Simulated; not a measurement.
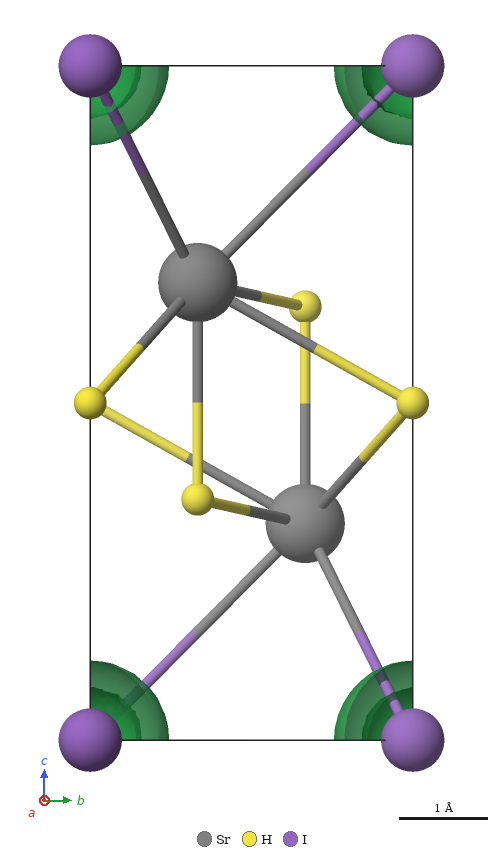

Sr2H3I. Density of the Kohn–Sham states from −13.57 to −13.15 eV about the valence-band maximum (a separate group of bands (semicore or deep states)), scaled to one electron a cell: green surface at 0.15 1/Å³, in the conventional cell seen along the a axis.

Space group P-3m1. Spin-orbit coupling, left out here, splits and shifts the levels of such heavy elements, by tenths of an eV up to several eV. The cell comes from a database of computed structures, not from a measurement.

These are results of DFT PBE, scalar-relativistic, plane waves, PAW, not measurements.

Core electrons are frozen (PAW), so the fields are smoothed inside the atomic spheres.

Which atoms and orbitals make up these states?

Answer. Projected on a minimal set of atomic orbitals (Löwdin), they are I 5s (95 %).
- In space (atomic cells sized by Bader volumes) the density divides as I over 95 %, Sr little and H little.
- It nearly vanishes midway along the shortest H–Sr contact.
- The group holds 2 electrons when full, in the cell of the calculation (6 atoms).
- Little of the density lies between the atoms' surroundings.

Cost: of two timed runs behind this (inputs of 6 atoms), the shorter took 8 s of wall time and the longer 28 s, on 2 threads of Arm Neoverse N1. Launch command: `dft run input.yaml --threads 2 --pin off --max-ram 4096MiB --backend cpu --events-out ev --progress --plain --runs-dir out`. The hosts were shared, and the program was a development build.
